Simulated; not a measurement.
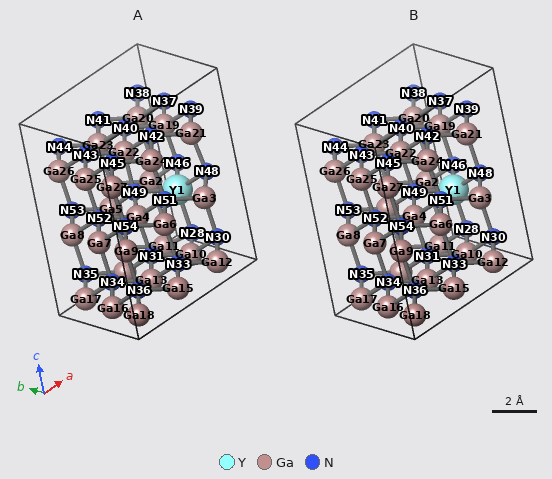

Two geometries of a defect cell of composition YGa26N27 (coarse preliminary run), drawn at one scale. One is the start of a relaxation, the other its converged end. The picture is a ball-and-stick view of the cell of the calculation (origin shifted), seen slightly off an axis.

All numbers below come from DFT PBE, scalar-relativistic, plane waves, PAW. (plane-wave cutoff 420 eV; k-point mesh 1 × 1 × 1; occupations gaussian; smearing width 0.01 eV; no spin polarisation; atoms relaxed in a fixed cell; force threshold 0.025 eV/Å; at most 45 steps)

Q: Which of the two is the end point?

A: Structure A is the relaxed one. Case: Y on a Ga site (a), charge +0, atoms relaxed at the host's cell. Over 3 geometry steps the energy falls by 1.891 eV per cell of the calculation. Largest force component: 2.9 eV/Å at the start, 0.0098 eV/Å at the end. The largest moves, 0.20 Å, are those of N atoms. Largest moves by element: N 0.20 Å, Ga 0.04 Å. Y stays in place. The cell doesn't change. Some distances before and after: N–Y 1.970 → 2.167 Å, Ga–N 1.970 → 1.934 Å. Bond angles that change, for instance: N–Ga–N 109.5° → 104.4°, Y–N–Ga 109.5° → 104.8°, Ga–N–Ga 109.5° → 113.7°. Cost: 26 s on 4 threads of Arm Neoverse V2 (shared host), peak memory 0.97 GiB.
